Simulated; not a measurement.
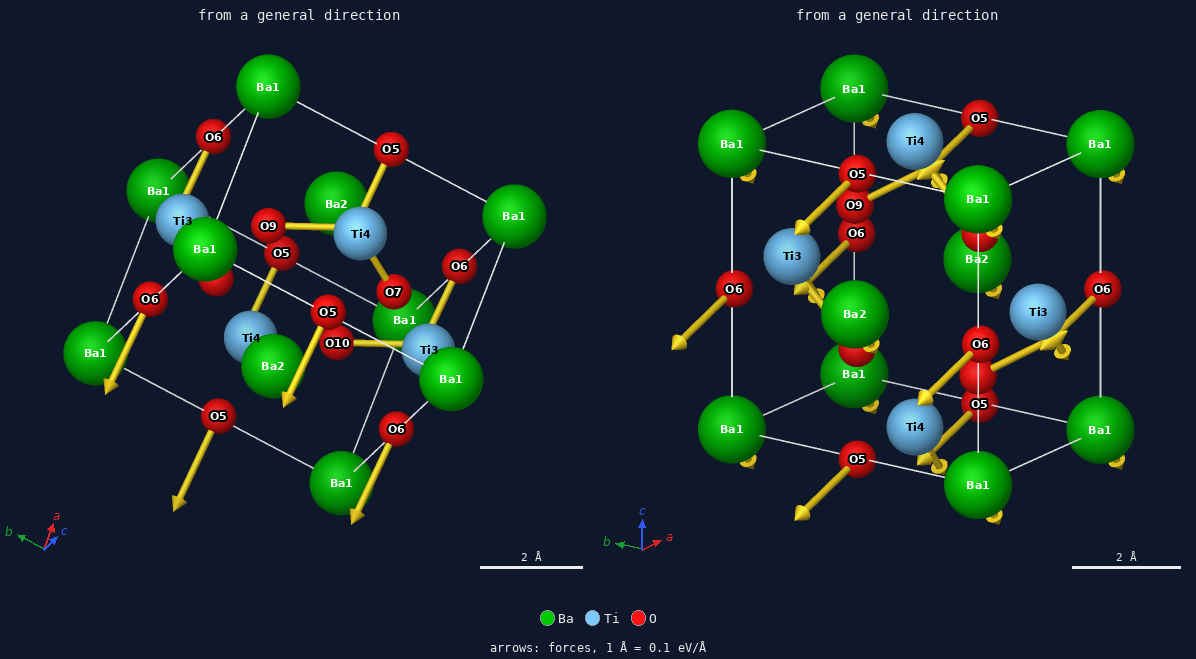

We look at a spheres-only model of the crystal from two general directions. Lines trace the edges of the cell (the run's own, in a reduced setting). The arrows are the computed forces on the atoms.

System: BaTiO₃. Results below were computed with DFT, PAW plane waves, r2SCAN; the settings were a basis cut at 500 eV, k-points about 0.37 Å⁻¹ apart, Fermi-Dirac smearing of 0.1 eV, collinear spins.

Is the structure at rest?

No. The atoms still feel forces of up to about 0.18 eV/Å, above a usual threshold of 0.01 to 0.03 eV/Å.

Shown is a structure as deposited in the Crystallography Open Database, scaled to 97.8 % of the listed volume, as it stood before any relaxation. It went into a calculation with the program.

The run behind this (10 atoms in its input) took 59 s on 2 threads (processor not recorded). The program was a development build.
